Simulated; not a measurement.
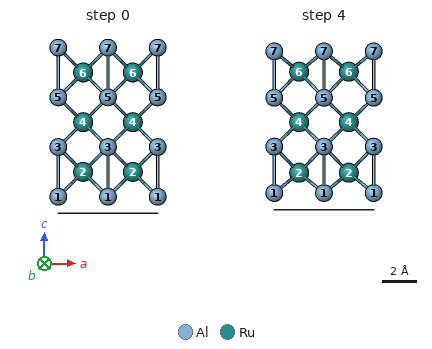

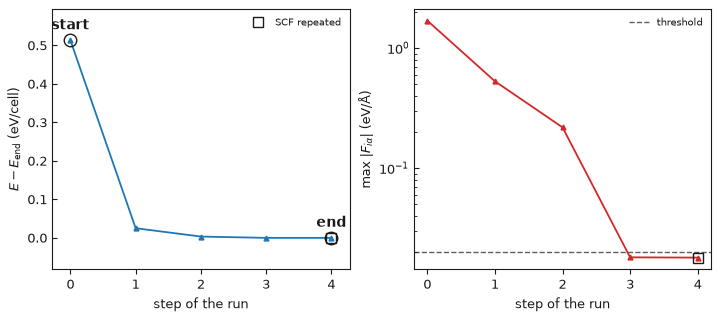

First and last geometry of a relaxation of a slab of composition Al₄Ru₃ (cut from the Pm-3m phase), with the history of the run. Style: ball-and-stick. Shown: the 2 × 2 repeat of the cell, outlined in the plane, without the vacuum, along the b axis.

Case: (1 0 0) slab, atoms relaxed. The slab is the (1 0 0) face of AlRu.

These are results of DFT r2SCAN, scalar-relativistic, plane waves, PAW, not measurements. (plane-wave cutoff 500 eV; k-point mesh 12 × 12 × 1; occupations gaussian; smearing width 0.1 eV; no spin polarisation; dipole correction; atoms relaxed in a fixed cell; force threshold 0.02 eV/Å; at most 60 steps)

**Did the run converge, and what did it change?**

It converged. The largest moves relative to the structure's centre, 0.22 Å, are those of Al1 and Al7. Al1 goes along the normal (+c). By element the largest moves are Al 0.22 Å, Ru 0.05 Å. The cell stays as it was. Some distances before and after: Al1–Al3 2.983 → 2.786 Å, Al1–Ru2 2.583 → 2.437 Å, Al5–Ru6 2.583 → 2.627 Å, Al3–Ru4 2.583 → 2.568 Å. Bond angles that change, for instance: Ru2–Al1–Ru2 109.5° → 119.9°, Ru2–Al1–Ru2 70.5° → 75.5°. The energy falls by 0.513 eV per cell of the calculation in 3 accepted moves (4 points after the start). Largest force component: 1.7 eV/Å at the start, 0.018 eV/Å at the end. 1 step only repeated the SCF at the same geometry. Cost: 7.5 min on 1 thread of Intel(R) Xeon(R) Processor @ 2.50GHz (Skylake/Cascade Lake) (shared host), peak memory 0.9 GiB.
